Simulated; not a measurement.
Given this structure:

```
In Se
1.0
    11.63823    0.00000    0.00000
     0.00000    4.11733    0.00000
    -1.68089    0.00000    4.73157
In Se
4 4
Direct
  0.38818 0.50000 0.04851
  0.11182 0.00000 0.95149
  0.88818 0.00000 0.04851
  0.61182 0.50000 0.95149
  0.16175 0.50000 0.66716
  0.33825 0.00000 0.33284
  0.66175 0.00000 0.66716
  0.83825 0.50000 0.33284
```

> Say what kind of structure these coordinates give.

Its composition is InSe. It takes space group C2/m (No. 12) on a base-centred monoclinic lattice. In the cell are 4 In, 4 Se, which makes 4 formula units. Each In atom has three Se and one In (2.68 to 2.69 Å to Se, 2.80 Å to In) around it. The neighbours of Se are three In in a trigonal pyramidal arrangement at 2.68 to 2.69 Å. The contacts within bonding distance build InSe layers parallel to (001).

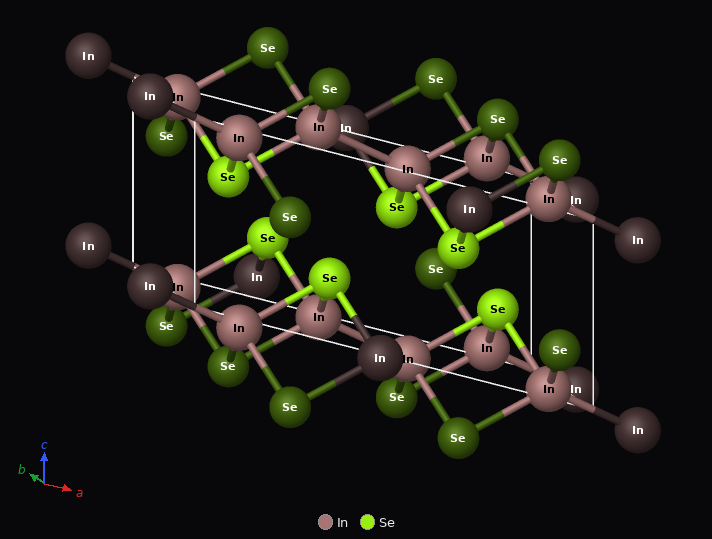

An orthographic ball-and-stick view of the structure, slightly off an axis. The wireframe shows the conventional unit cell. Bonds that leave the box are completed with the atoms at their other ends, in fainter colours. Colours: indium brown, selenium green.

The model was built from a structure as deposited in the Crystallography Open Database. The geometry comes from a coarse first relaxation with DFT r2SCAN, scalar-relativistic, plane waves, PAW.
